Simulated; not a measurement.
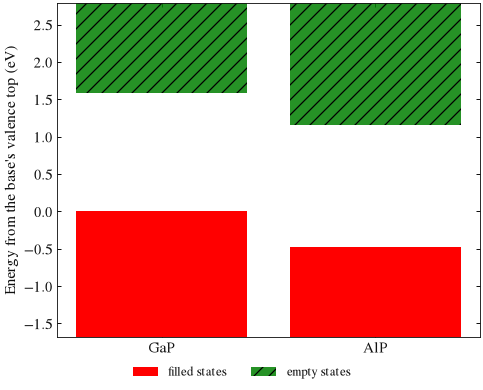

Band line-up at the interface of GaP(111) with a film of AlP(111) strained to its plane (in-plane strains 0.0 and 0.0 %); bulk band edges are aligned through the mean electrostatic potential of the relaxed stack. Computed with an electronic-structure code: DFT PBE, scalar-relativistic, plane waves, PAW.

> What are the offsets and the type of line-up?

Going from GaP to AlP, the valence top moves by −0.48 eV and the conduction bottom by −0.43 eV. The line-up is type II (staggered): electrons collect in AlP and holes in GaP.

> What are the two gaps?

The gap of GaP is 1.58 eV and that of the strained AlP 1.63 eV.

Semilocal gaps are too small, which bears most on the conduction side.
